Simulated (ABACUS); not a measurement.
**Single-point calculation of SiC (part 2 of 2)**

The same run, continued: SiC (P6₃mc, 12 atoms in the cell); Kohn-Sham DFT of a periodic cell, PBE, PseudoDojo NC SR 0.4.1 PBE standard, no spin polarisation (ABACUS 3.10.1); cutoff 1360.57 eV, 10×10×2 k-mesh, fermi-dirac of 0.05 eV. The structure derives from an entry of the Crystallography Open Database. It belongs to a series of runs on one base structure; here: dispersion = none.

Geometry of the input (Å; fractional positions):
```
3.0950  0.0000  0.0000
-1.5475  2.6803  0.0000
0.0000  0.0000  15.1700
Si 0.6667  0.3333  0.4583
Si 0.3333  0.6667  0.9583
Si 0.6667  0.3333  0.7917
Si 0.3333  0.6667  0.2917
Si 0.0000  0.0000  0.6250
Si 0.0000  0.0000  0.1250
C  0.6667  0.3333  0.3333
C  0.3333  0.6667  0.8333
C  0.6667  0.3333  0.6667
C  0.3333  0.6667  0.1667
C  0.0000  0.0000  0.5000
C  0.0000  0.0000  0.0000
```

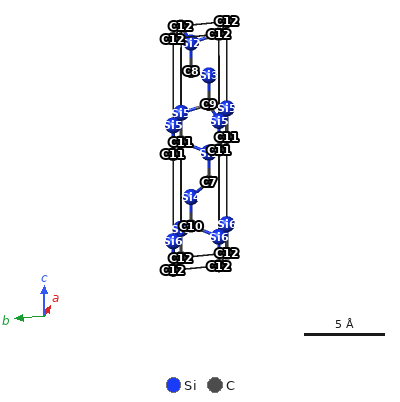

The input geometry (ball-and-stick view of the cell of the calculation, seen at an oblique angle; atoms are numbered from 1 in the order of the input). An atom can appear more than once, as a periodic image.

Output, continued
```
----------------------------------------------------------

 LCAO ALGORITHM --------------- ION=   1  ELEC=   3--------------------------------

 Density error is 0.0253760360531
----------------------------------------------------------
     Energy           Rydberg                 eV
----------------------------------------------------------
 E_KohnSham     -123.0954888241      -1674.8000461030
 E_Harris       -123.0809414029      -1674.6021182837
 E_Fermi        0.7637515894         10.3913734723
----------------------------------------------------------

 LCAO ALGORITHM --------------- ION=   1  ELEC=   4--------------------------------

 Density error is 0.00141495966641
----------------------------------------------------------
     Energy           Rydberg                 eV
----------------------------------------------------------
 E_KohnSham     -123.0958499912      -1674.8049600335
 E_Harris       -123.0669620447      -1674.4119193577
 E_Fermi        0.7641119300         10.3962761573
----------------------------------------------------------

 LCAO ALGORITHM --------------- ION=   1  ELEC=   5--------------------------------

 Density error is 0.000377573831569
----------------------------------------------------------
     Energy           Rydberg                 eV
----------------------------------------------------------
 E_KohnSham     -123.0958642647      -1674.8051542340
 E_Harris       -123.0958179606      -1674.8045242355
 E_Fermi        0.7671471314         10.4375721911
----------------------------------------------------------

 LCAO ALGORITHM --------------- ION=   1  ELEC=   6--------------------------------

 Density error is 0.000139848313772
----------------------------------------------------------
     Energy           Rydberg                 eV
----------------------------------------------------------
 E_KohnSham     -123.0958649936      -1674.8051641512
 E_Harris       -123.0959966163      -1674.8069549699
 E_Fermi        0.7640025734         10.3947882847
----------------------------------------------------------

 LCAO ALGORITHM --------------- ION=   1  ELEC=   7--------------------------------

 Density error is 1.19516552052e-05
----------------------------------------------------------
     Energy           Rydberg                 eV
----------------------------------------------------------
 E_KohnSham     -123.0958651386      -1674.8051661241
 E_Harris       -123.0958258675      -1674.8046318143
 E_Fermi        0.7672185470         10.4385438504
----------------------------------------------------------

 LCAO ALGORITHM --------------- ION=   1  ELEC=   8--------------------------------

 Density error is 3.03738691506e-06
----------------------------------------------------------
     Energy           Rydberg                 eV
----------------------------------------------------------
 E_KohnSham     -123.0958651410      -1674.8051661577
 E_Harris       -123.0958412125      -1674.8048405934
 E_Fermi        0.7672165919         10.4385172505
----------------------------------------------------------

 LCAO ALGORITHM --------------- ION=   1  ELEC=   9--------------------------------

 Density error is 5.19654824918e-07
----------------------------------------------------------
     Energy           Rydberg                 eV
----------------------------------------------------------
 E_KohnSham     -123.0958651411      -1674.8051661579
 E_Harris       -123.0958699942      -1674.8052321884
 E_Fermi        0.7672169960         10.4385227483
----------------------------------------------------------

 LCAO ALGORITHM --------------- ION=   1  ELEC=  10--------------------------------

 Density error is 2.02877461012e-07
----------------------------------------------------------
     Energy           Rydberg                 eV
----------------------------------------------------------
 E_KohnSham     -123.0958651411      -1674.8051661580
 E_Harris       -123.0958672680      -1674.8051950961
 E_Fermi        0.7672169691         10.4385223821
----------------------------------------------------------

 LCAO ALGORITHM --------------- ION=   1  ELEC=  11--------------------------------

 Density error is 5.62340445883e-08
----------------------------------------------------------
     Energy           Rydberg                 eV
----------------------------------------------------------
 E_KohnSham     -123.0958651411      -1674.8051661580
 E_KS(sigma->0) -123.0958651411      -1674.8051661579
 E_Harris       -123.0958648681      -1674.8051624438
 E_band         12.2113718786        166.1442379464
 E_one_elec     33.0963349615        450.2987383935
 E_Hartree      13.9391668364        189.6520943474
 E_xc           -45.1706403656       -614.5780912805
 E_Ewald        -124.9607265734      -1700.1779076182
 E_entropy(-TS) -0.0000000000        -0.0000000002
 E_descf        0.0000000000         0.0000000000
 E_exx          0.0000000000         0.0000000000
 E_Fermi        0.7672169521         10.4385221510
----------------------------------------------------------

 charge density convergence is achieved
 final etot is -1674.8051662 eV
 EFERMI = 10.438522151 eV
The vacuum level is 7.2757663461 eV

 STATE ENERGY(eV) AND OCCUPATIONS    NSPIN == 1
 1/28 kpoint (Cartesian) = 0.0000 0.0000 0.0000 (3582 pws)
       1       -5.90666      0.0100000
       2       -5.42859      0.0100000
       3       -5.38215      0.0100000
       4       -3.94044      0.0100000
       5       -3.91132      0.0100000
       6       -2.44865      0.0100000
       7       0.822358      0.0100000
       8        3.15630      0.0100000
       9        3.19184      0.0100000
      10        6.96555      0.0100000
      11        6.99668      0.0100000
      12        8.22953      0.0100000
      13        8.22953      0.0100000
      14        8.42330      0.0100000
      15        8.42330      0.0100000
      16        8.53207      0.0100000
      17        8.53207      0.0100000
      18        9.00125      0.0100000
      19        9.00125      0.0100000
      20        9.10146      0.0100000
      21        9.10146      0.0100000
      22        9.36581      0.0100000
      23        9.39818      0.0100000
      24        9.39818      0.0100000
      25        14.5271    3.06723e-38
      26        14.7511    3.47525e-40
      27        15.1424    1.38847e-43
      28        15.8018    2.60239e-49
      29        16.1604    1.99889e-52

 2/28 kpoint (Cartesian) = -0.10000 0.057735 0.0000 (3608 pws)
       1       -5.74736      0.0600000
       2       -5.26449      0.0600000
       3       -5.21857      0.0600000
       4       -3.78238      0.0600000
       5       -3.75263      0.0600000
       6       -2.30664      0.0600000
       7       0.978202      0.0600000
       8        3.26491      0.0600000
       9        3.29998      0.0600000
      10        6.87143      0.0600000
      11        6.90786      0.0600000
      12        7.29016      0.0600000
      13        7.60249      0.0600000
      14        7.70069      0.0600000
      15        7.90444      0.0600000
      16        8.16000      0.0600000
      17        8.24266      0.0600000
      18        8.38316      0.0600000
      19        8.47187      0.0600000
      20        8.78573      0.0600000
      21        8.86742      0.0600000
      22        8.93553      0.0600000
      23        9.25821      0.0600000
      24        9.33009      0.0600000
      25        14.7980    8.16408e-40
      26        15.0575    4.54756e-42
      27        15.1980    2.73983e-43
      28        15.7417    5.18977e-48
      29        15.8778    3.41563e-49

 3/28 kpoint (Cartesian) = -0.20000 0.11547 0.0000 (3623 pws)
       1       -5.26378      0.0600000
       2       -4.77469      0.0600000
       3       -4.72916      0.0600000
       4       -3.31707      0.0600000
       5       -3.28441      0.0600000
       6       -1.89619      0.0600000
       7        1.42173      0.0600000
       8        3.48786      0.0600000
       9        3.51306      0.0600000
      10        5.44535      0.0600000
      11        5.62143      0.0600000
      12        5.75543      0.0600000
      13        6.40633      0.0600000
      14        6.48758      0.0600000
      15        7.14232      0.0600000
      16        7.27106      0.0600000
      17        7.59832      0.0600000
      18        7.60056      0.0600000
      19        7.65532      0.0600000
      20        7.86687      0.0600000
      21        8.47440      0.0600000
      22        8.51562      0.0600000
      23        8.92910      0.0600000
      24        9.05139      0.0600000
      25        13.6715    4.97116e-30
      26        14.0234    4.36640e-33
      27        14.2329    6.61027e-35
      28        14.9624    3.05005e-41
      29        15.5676    1.68977e-46

 4/28 kpoint (Cartesian) = -0.30000 0.17321 0.0000 (3647 pws)
       1       -4.46330      0.0600000
       2       -3.98323      0.0600000
       3       -3.93484      0.0600000
       4       -2.59228      0.0600000
       5       -2.55364      0.0600000
       6       -1.31342      0.0600000
       7        1.97646      0.0600000
       8        2.88621      0.0600000
       9        3.07946      0.0600000
      10        3.85104      0.0600000
      11        4.15717      0.0600000
      12        4.17924      0.0600000
      13        5.33168      0.0600000
      14        5.37521      0.0600000
      15        5.62299      0.0600000
      16        6.68334      0.0600000
      17        7.04923      0.0600000
      18        7.09566      0.0600000
      19        7.26851      0.0600000
      20        7.70842      0.0600000
      21        8.01953      0.0600000
      22        8.05472      0.0600000
      23        8.44777      0.0600000
      24        8.67821      0.0600000
      25        12.5162    5.38871e-20
      26        12.6755    2.22635e-21
      27        13.3513    3.00628e-27
      28        14.0054    6.26591e-33
      29        14.8476    3.03049e-40

 5/28 kpoint (Cartesian) = -0.40000 0.23094 0.0000 (3667 pws)
       1       -3.41799      0.0600000
       2       -2.99305      0.0600000
       3       -2.92868      0.0600000
       4       -1.81375      0.0600000
       5       -1.76818      0.0600000
       6      -0.938187      0.0600000
       7        1.45950      0.0600000
       8        1.62590      0.0600000
       9        2.04575      0.0600000
      10        2.53972      0.0600000
      11        2.70986      0.0600000
      12        3.83249      0.0600000
      13        3.91676      0.0600000
      14        5.47406      0.0600000
      15        5.84437      0.0600000
      16        6.29053      0.0600000
      17        6.58111      0.0600000
      18        6.67456      0.0600000
      19        6.71806      0.0600000
      20        7.46797      0.0600000
      21        7.68779      0.0600000
      22        7.72346      0.0600000
      23        8.01428      0.0600000
      24        8.38828      0.0600000
      25        11.7117    5.23666e-13
      26        11.8464    3.54327e-14
      27        12.7887    2.31839e-22
      28        13.4400    5.09901e-28
      29        14.2148    9.50791e-35

 6/28 kpoint (Cartesian) = 0.50000 0.86603 0.0000 (3676 pws)
       1       -2.56138      0.0300000
       2       -2.40051      0.0300000
       3       -2.20768      0.0300000
       4       -1.68546      0.0300000
       5       -1.54418      0.0300000
       6       -1.05061      0.0300000
       7       0.971221      0.0300000
       8        1.27487      0.0300000
       9        1.54006      0.0300000
      10        1.59625      0.0300000
      11        2.47463      0.0300000
      12        2.72276      0.0300000
      13        4.77014      0.0300000
      14        4.95245      0.0300000
      15        6.15360      0.0300000
      16        6.32729      0.0300000
      17        6.44945      0.0300000
      18        6.54306      0.0300000
      19        6.58620      0.0300000
      20        7.12549      0.0300000
      21        7.56857      0.0300000
      22        7.60480      0.0300000
      23        7.71332      0.0300000
      24        8.28115      0.0300000
      25        11.4304    7.27217e-11
      26        11.6025    2.32850e-12
      27        12.5925    5.85974e-21
      28        13.3140    3.16961e-27
      29        13.9757    5.67190e-33

[... levels at 22 further k points ...]

 correction force for each atom along direction 1 is 1.76826e-15
 correction force for each atom along direction 2 is -1.19118e-15
 correction force for each atom along direction 3 is 7.04090e-07
------------------------------------------------------------------------------------------
 TOTAL-FORCE (eV/Angstrom)
------------------------------------------------------------------------------------------
                       Si1         0.0000000000         0.0000000000         0.0433801605
                       Si2         0.0000000000         0.0000000000         0.0433801605
                       Si3         0.0000000000         0.0000000000         0.0359305306
                       Si4         0.0000000000         0.0000000000         0.0359305306
                       Si5         0.0000000000         0.0000000000         0.0375265255
                       Si6         0.0000000000         0.0000000000         0.0375265255
                        C1         0.0000000000         0.0000000000        -0.0103271634
                        C2         0.0000000000         0.0000000000        -0.0103271634
                        C3         0.0000000000         0.0000000000         0.0361210523
                        C4         0.0000000000         0.0000000000         0.0361210523
                        C5         0.0000000000         0.0000000000        -0.1426311055
                        C6         0.0000000000         0.0000000000        -0.1426311055
------------------------------------------------------------------------------------------

----------------------------------------------------------------
 TOTAL-STRESS (KBAR)
----------------------------------------------------------------
        39.1595903452        -0.0000000000        -0.0000000000
         0.0000000000        39.1595903452         0.0000000000
         0.0000000000         0.0000000000        47.2093235436
----------------------------------------------------------------
 TOTAL-PRESSURE: 41.842835 KBAR

 --------------------------------------------
 !FINAL_ETOT_IS -1674.8051661579704614 eV
 --------------------------------------------
```

Standard output
```
ABACUS v3.10.1

               Atomic-orbital Based Ab-initio Computation at UStc

 UNIFORM GRID DIM        : 40 * 40 * 192
 UNIFORM GRID DIM(BIG)   : 8 * 8 * 48
 ---------------------------------------------------------
 Self-consistent calculations for electrons
 ---------------------------------------------------------
 SPIN    KPOINTS         PROCESSORS  THREADS     NBASE
 1       28              4           4           156
 ---------------------------------------------------------
 Use Systematically Improvable Atomic bases
 ---------------------------------------------------------
 ELEMENT ORBITALS        NBASE       NATOM       XC
 Si      2s2p1d-7au      13          6
 C       2s2p1d-6au      13          6
 ---------------------------------------------------------
 Initial plane wave basis and FFT box
 ---------------------------------------------------------
 -------------------------------------------
 SELF-CONSISTENT :
 -------------------------------------------
 START CHARGE      : atomic
 ITER       ETOT/eV          EDIFF/eV         DRHO
 GE1     -1.66364094e+03   0.00000000e+00   2.6643e-01
 GE2     -1.67352625e+03  -9.88531000e+00   1.1120e-01
 GE3     -1.67480005e+03  -1.27379123e+00   2.5376e-02
 GE4     -1.67480496e+03  -4.91393052e-03   1.4150e-03
 GE5     -1.67480515e+03  -1.94200471e-04   3.7757e-04
 GE6     -1.67480516e+03  -9.91724361e-06   1.3985e-04
 GE7     -1.67480517e+03  -1.97288675e-06   1.1952e-05
 GE8     -1.67480517e+03  -3.35535223e-08   3.0374e-06
 GE9     -1.67480517e+03  -2.72041477e-10   5.1965e-07
 GE10    -1.67480517e+03  -2.61020607e-11   2.0288e-07
 GE11    -1.67480517e+03  -3.86697195e-13   5.6234e-08
----------------------------------------------------------------
 TOTAL-STRESS (KBAR)
----------------------------------------------------------------
        39.1595903452        -0.0000000000        -0.0000000000
         0.0000000000        39.1595903452         0.0000000000
         0.0000000000         0.0000000000        47.2093235436
----------------------------------------------------------------
 TOTAL-PRESSURE: 41.842835 KBAR
```

Key numbers

```json
{"quantity": "outcome", "value": "converged"}
{"quantity": "space group (tolerance 0.01 Å)", "value": "P6₃mc (186)"}
{"quantity": "electrons treated", "value": "48"}
{"quantity": "free energy", "value": "−1674.8052 eV"}
{"quantity": "Fermi energy", "value": "10.439 eV"}
{"quantity": "gap on the k-point mesh", "value": "2.03 eV"}
{"quantity": "pressure", "value": "4.18 GPa"}
{"quantity": "largest force (length of the vector)", "value": "0.143 eV/Å"}
{"quantity": "hardware", "value": "4 threads of Intel Xeon (Sapphire Rapids), 192 GiB of memory available, shared host"}
```

Points of doubt noted for this run: home made orbitals.
